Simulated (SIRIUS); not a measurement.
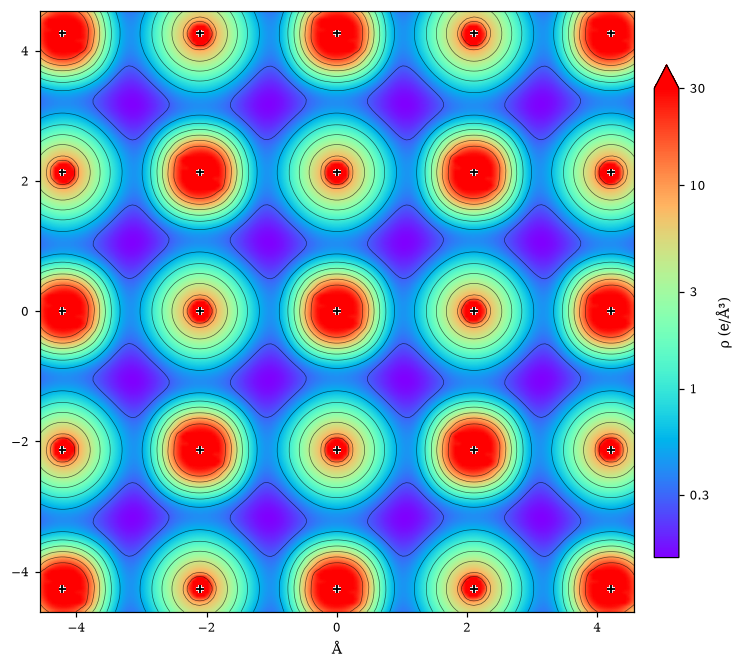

The electron density on a plane through atoms (crosses mark nuclei in the plane).

These are results of SIRIUS 7.12.0, Kohn-Sham DFT of a periodic cell, PBE, all-electron FP-LAPW, not measurements.

Candidates:
A. CoO, a = 3.02 Å, b = 3.02 Å, c = 4.21 Å, α = 90.00°, β = 90.00°, γ = 90.00°. Space group I4/mmm; spin-polarised.
B. WS₂, a = 3.18 Å, b = 3.18 Å, c = 16.95 Å, α = 90.00°, β = 90.00°, γ = 120.00°. Space group P-6m2; a cell that goes back to a database of computed crystals (as listed there, or changed since), not necessarily the ambient phase.
C. C, a = 3.57 Å, b = 3.57 Å, c = 3.57 Å, α = 90.00°, β = 90.00°, γ = 90.00°. Space group Fd-3m.

Which candidate gave the map?

Candidate A: CoO on the (11̄0) plane of the conventional cell, which holds Co and O. Co–O (2.11 Å): the density is about 0.43 e/Å³ at the midpoint.

Run times: 3 timed runs behind this (PBE single point; inputs of 2 to 3 atoms) needed 27 s to 9.1 min of wall time each, on 1 to 2 threads of various Arm Neoverse and Intel Xeon processors. The hosts were shared with other jobs.
